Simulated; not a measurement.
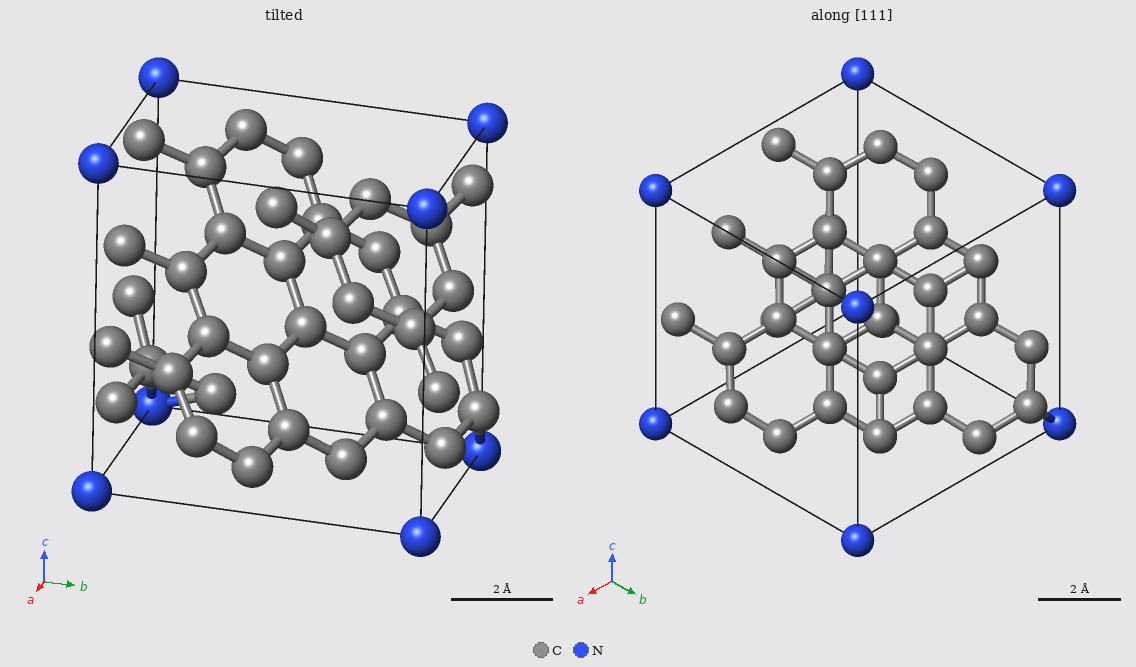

The image is a ball-and-stick drawing of a crystal, viewed slightly off an axis and along [111]. The wireframe shows the simulation cell.

Describe the crystal.

The material is C$_{32}$N. No symmetry beyond translations is left (P1). With Z = 1, the cell contains 32 C, 1 N. About every N there are two C in a bent arrangement at about 1.4 Å. The contacts within bonding distance build C32N layers parallel to (111).

The initial geometry was a structure listed in the Materials Project, repeated into a supercell with a point defect put in. Later steps of the study changed the cell or its atoms. The program was used for an electronic-structure calculation on it.

Time and hardware: a run of the PBE+D3(BJ) path search behind this (33 atoms in its input) took 7.2 min on 4 threads of Intel Xeon 6975P-C (Granite Rapids), with a peak memory of 2.3 GiB. The host was shared, and the program was a development build.
